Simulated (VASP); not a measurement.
```
Cd Te
1.0
     6.41000    0.00000    0.00000
     0.00000    4.53255    0.00000
     0.00000    0.00000   35.59766
Cd Te
7 7
Direct
  0.50000 0.50000 0.30901
  0.00000 0.00000 0.37267
  0.50000 0.50000 0.43634
  0.00000 0.00000 0.50000
  0.50000 0.50000 0.56366
  0.00000 0.00000 0.62733
  0.50000 0.50000 0.69099
  0.75000 0.00000 0.30901
  0.25000 0.50000 0.37267
  0.75000 0.00000 0.43634
  0.25000 0.50000 0.50000
  0.75000 0.00000 0.56366
  0.25000 0.50000 0.62733
  0.75000 0.00000 0.69099
```

Not relaxed (largest force 0.9 eV/Å).

These are results of Kohn-Sham DFT of a periodic cell, PBEsol, VASP PAW PBE potentials, recommended in VASP, not measurements.

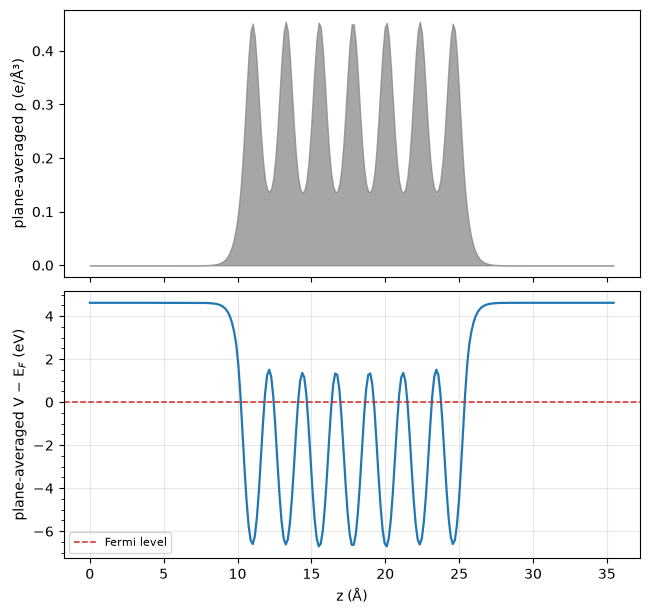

CdTe (slab). Plane average of the electrostatic potential energy of an electron and of the valence electron density across the slab.

In a PAW calculation such maps are meaningful between the atoms, not at the nuclei.

> How far above the Fermi level of the calculation is the vacuum level?

4.6 eV. The slab has a gap, so where the Fermi level lies in it, or at its edge, is a convention, and this isn't a work function in the metallic sense.

> What are the slab's thickness and the vacuum gap?

The outermost nuclei are 13.6 Å apart, in 7 atomic planes; the rest of the cell's height, 22.0 Å, is vacuum.

Cost: the VASP run behind this took 7.1 min on 8 MPI ranks of Intel Xeon Platinum 8488C (Sapphire Rapids). The command was `mpirun -np 8 vasp_std > vasp.out`. The host was shared, so the time is rough.
